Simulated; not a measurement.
# GaN: a failed or faulty run and its cure

System: GaN (Cm, 8 atoms in the cell).
Method of run 1: DFT, PBE, plane waves, PAW.

The structure derives from a Materials Project entry. Text and figures count atoms from 1; the logs count them from 0 in places.

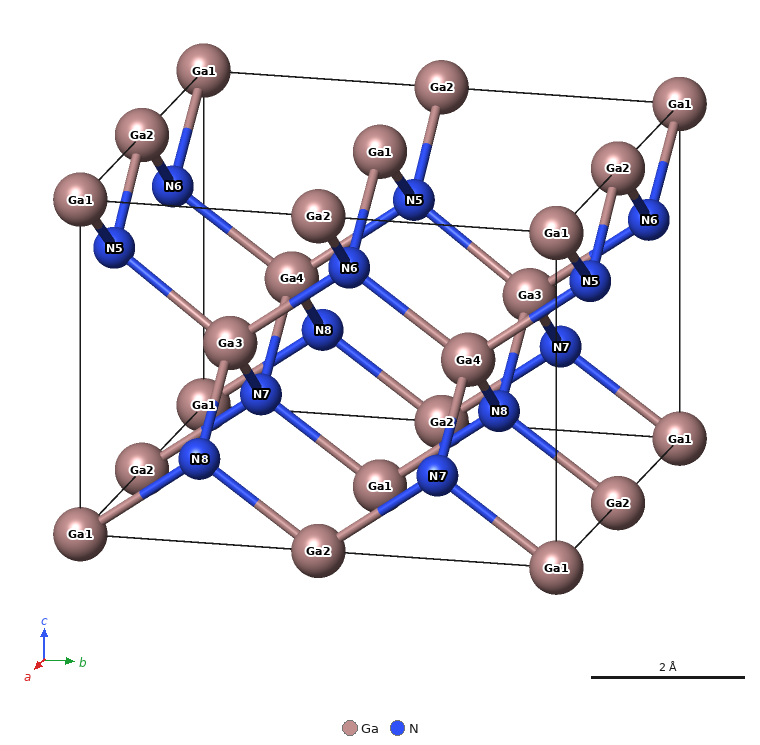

Fig. 1: The input geometry (ball-and-stick view of the cell 2 times as large as that of the calculation, set on its symmetry axes, seen slightly off an axis; atoms are numbered from 1 in the order of the input).

### Input file, run 1
```yaml
crystal:
  lattice:
    - [4.5484769745, 0.0, 0.0]
    - [0.0, -4.5484769745, 0.0]
    - [0.0, 0.0, -4.5484769745]
  atoms:
    - { symbol: Ga, position: [0.0, 0.0, 0.0] }
    - { symbol: Ga, position: [0.5, 0.5, 0.0] }
    - { symbol: Ga, position: [0.5, 0.0, 0.5] }
    - { symbol: Ga, position: [0.0, 0.5, 0.5] }
    - { symbol: "N", position: [0.7251263806, 0.7251263806, 0.75] }
    - { symbol: "N", position: [0.25, 0.25, 0.75] }
    - { symbol: "N", position: [0.25, 0.75, 0.25] }
    - { symbol: "N", position: [0.75, 0.25, 0.25] }
basis:
  ecutwfc: 420
kpoints:
  mp_grid: { grid: [6, 6, 6] }
hamiltonian:
  xc: pbe
scf:
  occupations: { method: gaussian, width: 0.05 }
  max_iter: "yes please"
output:
  forces: true
  eigenvalues: true
  stress: true
```

Launched with:
```bash
dft run input.yaml --threads 1 --pin off --max-ram 2560MiB --backend cpu --events-out ev --progress --plain --runs-dir out
```

Hardware: 1 thread of Intel Xeon (Granite Rapids), 32 GiB of memory available, shared host.

### Output (run 1)
```
Error: YAML parse error: error: line 23 column 13: invalid u64
  --> <input>:23:13
   |
21 | scf:
22 |   occupations: { method: gaussian, width: 0.05 }
23 |   max_iter: "yes please"
   |             ^ invalid u64
24 | output:
25 |   forces: true
   |
```

Q: What should be changed in this input?

A: This input holds a deliberate fault: a value of the wrong type. The program refused the input: “YAML parse error: error: line 23 column 13: invalid u64 --> <input>:23:13 | 21 | scf: 22 | occupations: { method: gaussian, width: 0.05 } 23 | max_iter: "yes please" | ^ invalid u64 24 | output: 25 | forces: true |”

A run of the same system that converges differs from this input as follows (lines with − go, lines with + come):
```diff
-  max_iter: "yes please"
```

### Output, shortened to warnings, some set-up lines, iterations and results (run 2)
```
Basis set: ecut = 420 eV, 1839 PW (Γ), exchange–correlation on 64×64×64 points (8 copies of the dense FFT grid, shifted against one another)
Symmetry: 2 space group operations
k-points: 68 of 216 (time reversal used)
Initial density: superposition of atomic densities (neutral atoms: chi_scale 0, normalization atom), corrected by the library's trained network
[...]
SCF iter   1: F=—  HF=-16671.417800 eV  |F-HF|=—  |Δ(HF+E_count)|=         —  Δρ=7.38e-4  dr2=2.29e-4  ethr=1.77e-3  ⟨swp⟩=6.5  Hψ=10955  notcnv=0  defer=1
SCF iter   2: F=—  HF=-16671.418399 eV  |F-HF|=—  |Δ(HF+E_count)|=   5.99e-4  Δρ=4.21e-4  dr2=6.60e-5  ethr=3.18e-7  ⟨swp⟩=2.8  Hψ=6202  notcnv=0  defer=1
SCF iter   3: F=—  HF=-16671.418626 eV  |F-HF|=—  |Δ(HF+E_count)|=   2.27e-4  Δρ=1.99e-4  dr2=1.71e-5  ethr=9.17e-8  ⟨swp⟩=2.0  Hψ=4650  notcnv=0
SCF iter   4: F=—  HF=-16671.418689 eV  |F-HF|=—  |Δ(HF+E_count)|=   6.35e-5  Δρ=4.84e-5  dr2=1.85e-6  ethr=2.37e-8  ⟨swp⟩=2.0  Hψ=5187  notcnv=0
SCF iter   5: F=—  HF=-16671.418692 eV  |F-HF|=—  |Δ(HF+E_count)|=   2.37e-6  Δρ=1.65e-5  dr2=1.69e-7  ethr=2.57e-9  ⟨swp⟩=2.0  Hψ=5106  notcnv=0
SCF iter   6: F=-16671.418692 eV  HF=-16671.418692 eV  |F-HF|=2.26e-8  |Δ(HF+E_count)|=   1.78e-7  Δρ=6.33e-6  dr2=3.01e-8  ethr=1.39e-10  ⟨swp⟩=7.1  Hψ=12018  notcnv=0
SCF 1 converged in 6 iterations: F = -16671.418692 eV  dr2 = 3.01e-8
SCF converged after 6 iterations
Free energy (F): -16671.418692 eV
Harris-Foulkes:  -16671.418692 eV  (|F-HF|=2.26e-8)
Internal energy: -16671.418692 eV  (E = F + TS)
E sigma→0 (E₀):  -16671.418692 eV
Fermi energy:    10.038731 eV
--- Per-component energies (eV) ---
  E_band       = -49.397415
  E_kinetic    = 984.294231
  E_local      = -7890.757182  (includes V_loc(G=0)·N_el)
  E_nonlocal   = 1896.948555
  E_hartree    = 3621.992347
  E_xc         = -513.732824
  E_vxc        = -534.575216  (∫ρ·V_xc dr)
  E_paw        = -8481.081290  (= ΣΔE_a)
  E_vpaw       = -1749.299681  (= ΣTr[D̂ρ^β])
  E_aug_tail   = 0.000052  (compensation charges beyond the density's cutoff)
  E_ewald      = -6289.082581
  E_smearing   = -0.000000  (= −TS)
  E_closure    = 0.000000  (closes the sum)
  Σ components = -16671.418692   (vs F -16671.418692, Δ=0.00e0)
--- Forces (eV/Å), atoms counted from 1 ---
  atom   1  Ga    -0.36191856     0.36191856     0.24403248
  atom   2  Ga    -0.81075508     0.81075508    -0.81393171
  atom   3  Ga    -0.07018337     0.11552119    -0.04474069
  atom   4  Ga    -0.11552119     0.07018337    -0.04474069
  atom   5  N      1.91789150    -1.91789150     0.66561250
  atom   6  N     -0.29189346     0.29189346     0.00266141
  atom   7  N     -0.28735799    -0.01973841    -0.00444665
  atom   8  N      0.01973841     0.28735799    -0.00444665
  max |Σ_I F_I| component: 2.64e-7 eV/Å
--- Stress (GPa, compression-positive) ---
        0.564539      -0.769412       1.518736
       -0.769412       0.564539      -1.518736
        1.518736      -1.518736       1.112934
  P = ⅓ Tr σ = 0.7473 GPa (7.473 kbar)
```

### The two runs side by side

```csv
quantity,run 1,run 2
outcome,refused,converged
free energy per atom (eV),–,−2083.9273
gap on the mesh (eV),–,1.45
pressure (GPa),–,0.75
volume per atom (Å³),–,11.76
largest force (eV/Å),–,2.793
SCF iterations,–,6
irreducible k-points,–,68
plane waves at Γ,–,1839
```
